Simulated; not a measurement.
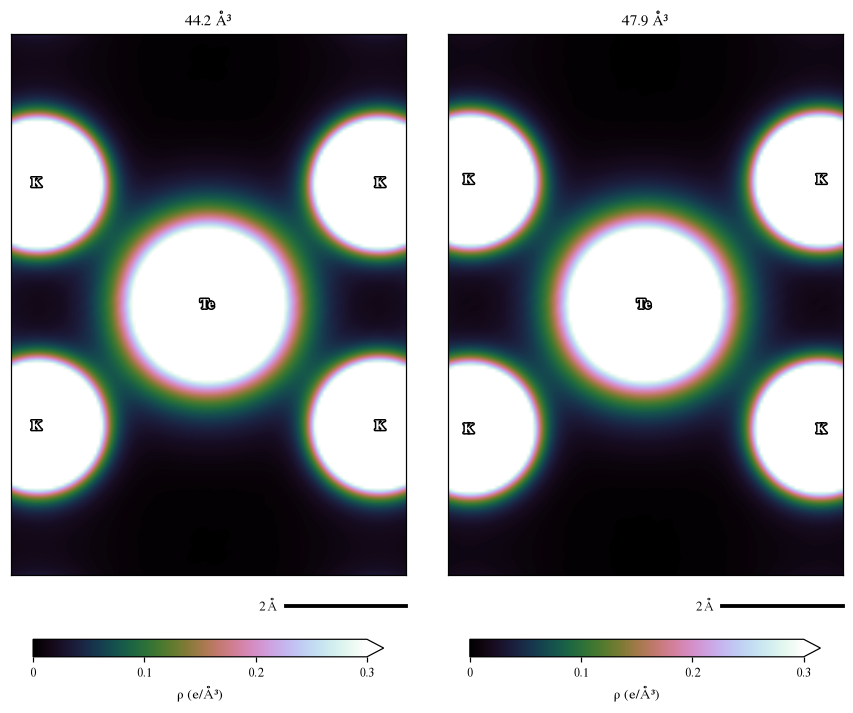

K2Te. The valence charge density (pseudo) of cells scaled evenly to different volumes (given per atom above each panel), on the (11̄0) plane of each (indices in the axes of the cell below), at one length scale and on one colour scale.

Method: Kohn-Sham DFT of a periodic cell, PBE, built-in PAW.

The density is the valence pseudo-density of a PAW calculation; it isn't the true density close to the nuclei.

The largest cell:

```cif
data_structure
_symmetry_space_group_name_H-M 'P 1'
_symmetry_Int_Tables_number 1
_cell_length_a 5.8774
_cell_length_b 5.8774
_cell_length_c 5.8774
_cell_angle_alpha 60.000
_cell_angle_beta 60.000
_cell_angle_gamma 60.000
_cell_volume 143.56
loop_
_atom_site_label
_atom_site_type_symbol
_atom_site_fract_x
_atom_site_fract_y
_atom_site_fract_z
_atom_site_occupancy
Te1 Te 0.00000 0.00000 0.00000 1
K1 K 0.75000 0.75000 0.75000 1
K2 K 0.25000 0.25000 0.25000 1
```

| volume (Å³/atom) | K–Te contact in the plane (Å) | ρ at its midpoint (e/Å³) | pressure (GPa) | gap on the mesh (eV) | 
| --- | --- | --- | --- | --- |
| 44.24 | 3.506 | 0.102 | 0.7 | 2.26 | 
| 46.05 | 3.553 | ? | ? | ? | 
| 47.85 | 3.599 | 0.090 | −0.4 | 2.07 | 

Estimate the missing row, and compare with the calculation.

Answer. Over the known rows ln ρ falls by 1.35 per Å of K–Te distance (the line through the two), which gives 0.096 e/Å³ at 3.553 Å; the calculation gives 0.095 e/Å³. For the pressure, a straight line in volume between the neighbouring rows gives 0.1 GPa; the calculation gives 0.1. For the gap on the mesh, a straight line in volume between the neighbouring rows gives 2.16 eV; the calculation gives 2.16.

Timing: 3 timed runs behind this (PBE single point; inputs of 3 atoms) took 0.59 to 0.66 s of wall time each, on 2 threads of AMD EPYC 9B45 (Zen 5). Launch command: `dft run input.yaml --threads 2 --pin off --max-ram 5120MiB --backend cpu --events-out ev --progress --plain --runs-dir out`. The hosts were shared with other jobs. The program was a development build.
